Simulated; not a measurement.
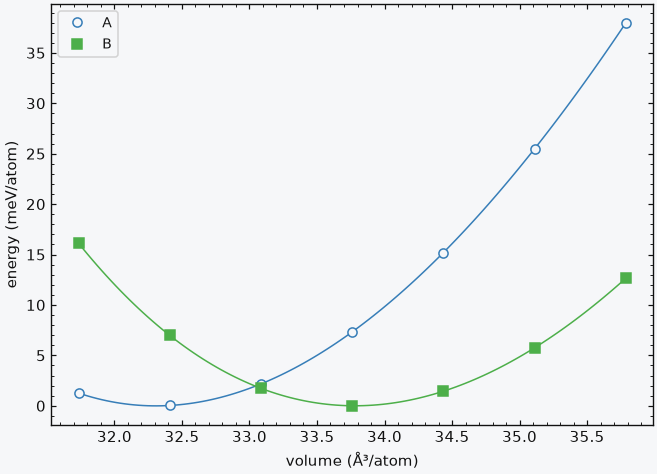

The figure compares two calculations of the energy against volume, each curve from its own zero. The first is for MgTe, space group F-43m (No. 216).

The cell holds 2 atoms.

Computed with an electronic-structure code: all-electron LAPW DFT, no spin polarisation; energies at scaled volumes of the given cell, shape and fractions fixed, counted from the fit's minimum, third-order Birch-Murnaghan fit. Level: r2SCAN.

```tsv
setting	value
k mesh	7×7×7
occupations	Fermi–Dirac
smearing width	0.05 eV
potentials	all electron LAPW, scalar relativistic
program settings	basis error eV/atom 0.001
```

In the second, the level changes from r2SCAN to LDA.

**Which of A and B is the second calculation, and what did the change do?**

A. The equilibrium volume falls from 33.78 to 32.31 Å³/atom (−4.4 %) and the bulk modulus rises from 37.5 to 38.8 GPa (+3.5 %).

V0 and the bulk modulus come from third-order Birch–Murnaghan fits.

Timing: of two timed runs behind this (inputs of 2 atoms), the shorter needed 1.9 min of wall time and the longer 2.4 min, on one thread of Intel Xeon at 2.5 GHz (Skylake/Cascade Lake). The hosts were shared, so the times are rough. The program was a development build.
